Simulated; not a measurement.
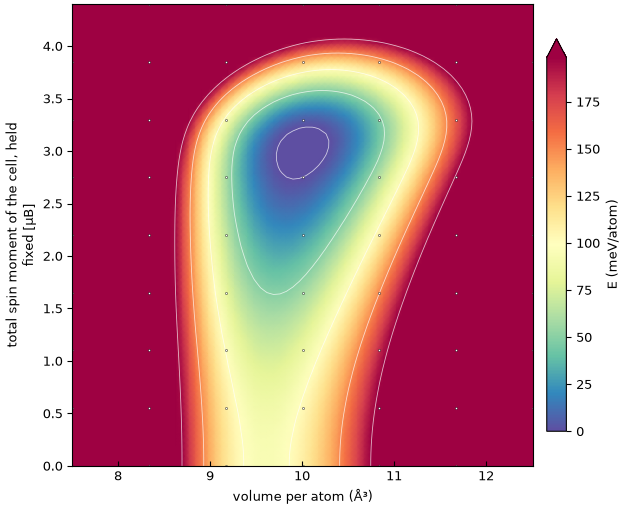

Co (P6_3/mmc, No. 194; 2 atoms in the cell). The energy is mapped over volume and a fixed ferromagnetic moment. The first coordinate is: volume per atom; the second: total spin moment of the cell, held fixed. Nothing is relaxed (shape and fractional coordinates fixed). Grid: 7 × 9 points. Points are written as (first, second). Energies: meV/atom, counted from the lowest grid point. The moment is held fixed and parallel; antiferromagnetic orders weren't tried. The electronic state followed may not be the lowest one. Theory: DFT LDA, scalar-relativistic, plane waves, PAW. Settings: cutoff 520 eV, k-mesh 24×24×12 in the order of the run's cell vectors, gaussian smearing 0.15 eV.

In the figure: a smooth colour map with a few white contour lines, dots at the grid points, one colour for all values above the top of the scale. Between grid points the surface is interpolated.

Estimate the position of the minimum and the force constants in these coordinates.

Answer. The interpolated minimum is at volume per atom ≈ 10.01 Å³, the second coordinate ≈ 3.01 μB. The curvatures there are about 0.36 eV/(Å³)² and 0.5 eV/(μB)², with a cross term of about −0.11 eV/(Å³·μB) (per cell of 2 atoms). Round the minimum the valley is somewhat tilted: raising volume per atom shifts the best value of the second coordinate upwards (coupling k₁₂/√(k₁₁k₂₂) about −0.3).

PAW datasets: the set soft_1.

The run behind this (2 atoms in its input) needed 33 min on 2 threads of Arm Neoverse N1. Command: `dft run input.yaml --threads 2 --pin off --max-ram 4096MiB --backend cpu --events-out ev --progress --plain --runs-dir out`. The host was shared, so the time is rough. The program was a development build.
